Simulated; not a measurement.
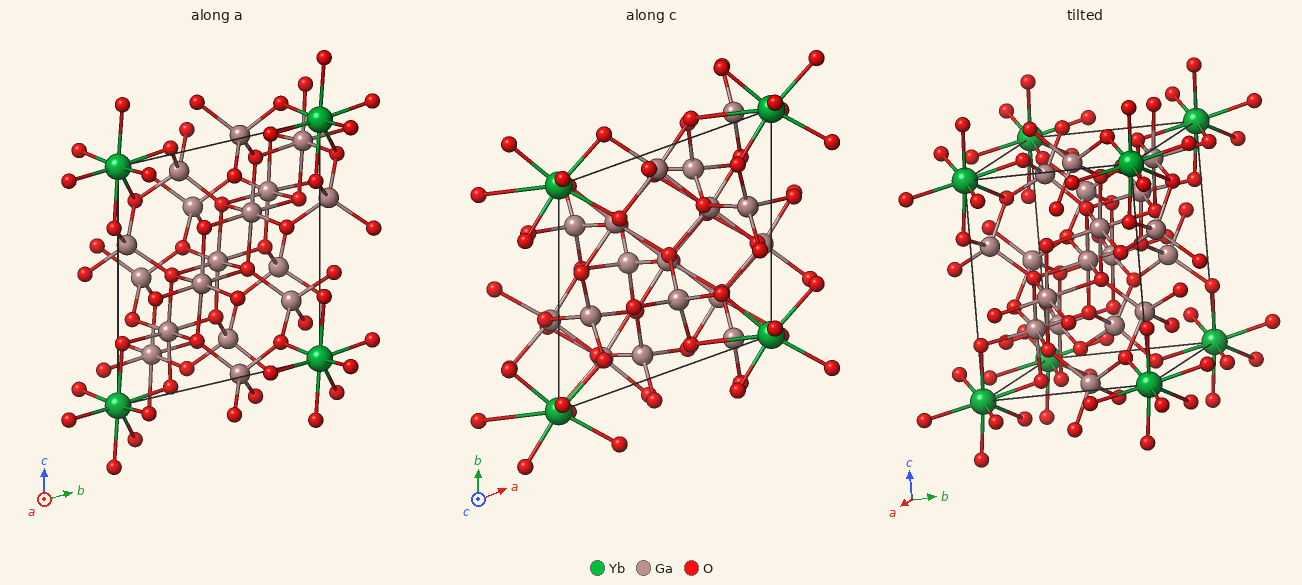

Structure drawing (ball-and-stick), viewed along the a axis, along the c axis and slightly off an axis. The frame is the simulation cell; atoms at its boundary are shown with their periodic copies. Some atoms of the next cells are drawn as well. Cell: a = 7.639 Å, b = 7.757 Å, c = 8.519 Å, α = 72.52°, β = 75.43°, γ = 67.19°.

It has the composition YbGa15O24. The cell has no symmetry but its translations (space group P1). With Z = 1, the cell contains 1 Yb, 15 Ga, 24 O.

The structure was taken from a structure listed in the Materials Project, repeated into a supercell with a point defect put in. The atoms were relaxed in a fixed cell with the program, DFT PBE+U, scalar-relativistic, plane waves, PAW.

A run of the PBE+U relaxation behind this (40 atoms in its input) took 6.5 min of wall time on 8 threads of Arm Neoverse V1, with a peak memory of 3.8 GiB. The host was shared with other jobs. The program was a development build.
